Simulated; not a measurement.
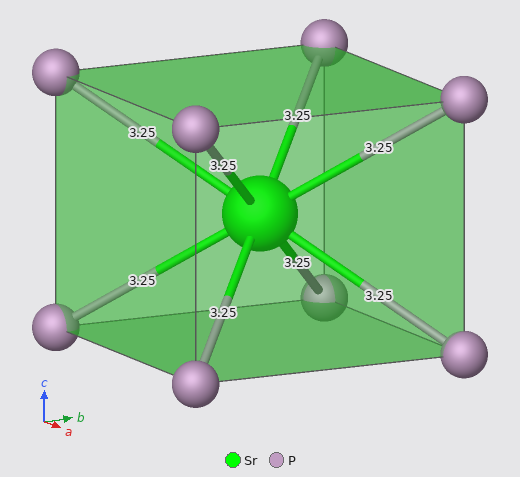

The SrP8 unit about Sr in SrP2Rh2. Source: the end point of a relaxation in a fixed cell with DFT PBE, scalar-relativistic, plane waves, PAW.

SrP2Rh2, space group I4/mmm (No. 139), a = 3.923 Å, b = 3.923 Å, c = 11.995 Å, α = 90.00°, β = 90.00°, γ = 90.00°

```
site  Wyckoff       x       y       z
  Sr       2a  0.0000  0.0000  0.0000
   P       4e  0.5000  0.5000  0.1409
  Rh       4d  0.5000  0.0000  0.2500
```

> Give the distortion indices.

It is closest to the cube.

```tsv
measure	value
mean bond length	3.248 Å
bond-length distortion index (Baur)	0.000
effective coordination number (Hoppe)	8.00
shape measure against the cube	0.47
shape measure against the hexagonal bipyramid	8.81
centre off the ligands' centroid by	0.00 Å
polyhedral volume	52.02 Å³
```

Timing: the PBE relaxation behind this (5 atoms in its input) took 65 s on one thread (processor not recorded). The program was a development build.
